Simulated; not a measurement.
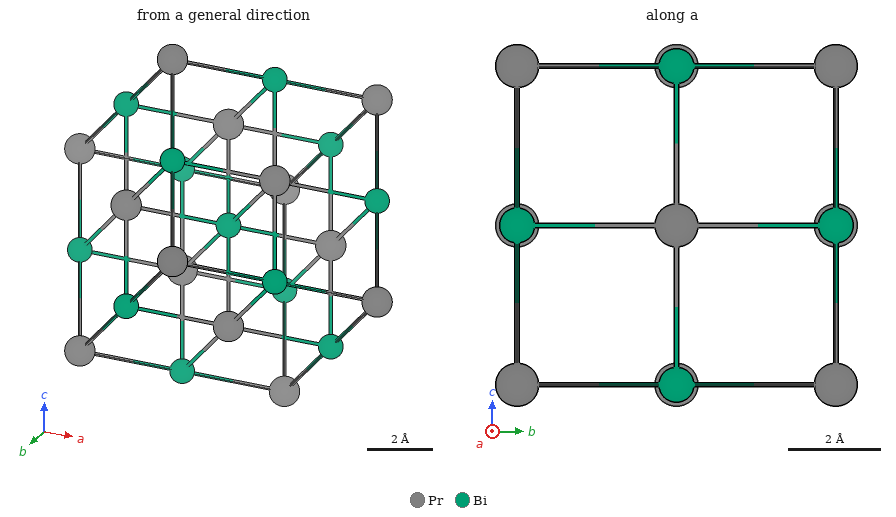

The figure gives a ball-and-stick picture of the atoms, viewed from a general direction and along the a axis. Lines trace the edges of the conventional unit cell.

Size of the cell: a = 6.95 Å, b = 6.95 Å, c = 6.95 Å, α = 90.00°, β = 90.00°, γ = 90.00°.

What composition does the cell have?

Answer. PrBi. The cell holds 4 Pr, 4 Bi, counting shared atoms by their share.

What are the crystal system and the lattice centring?

Answer. Face-centred cubic.

Name the space group.

Answer. Fm-3m (No. 225), with Pr on 4a and Bi on 4b.

Source of the structure: a structure as deposited in the Crystallography Open Database. The cell was then strained or its atoms displaced on purpose. The program was used for an electronic-structure calculation on it.

At this level of theory the cell isn't at rest (stretched, at -6 GPa), so its distances can differ from those at equilibrium, the more so the softer the solid.

The run behind this (2 atoms in its input) took 28 s of wall time on one thread of Arm Neoverse V2, with a peak memory of 0.45 GiB. The host was shared with other jobs. The program was a development build.
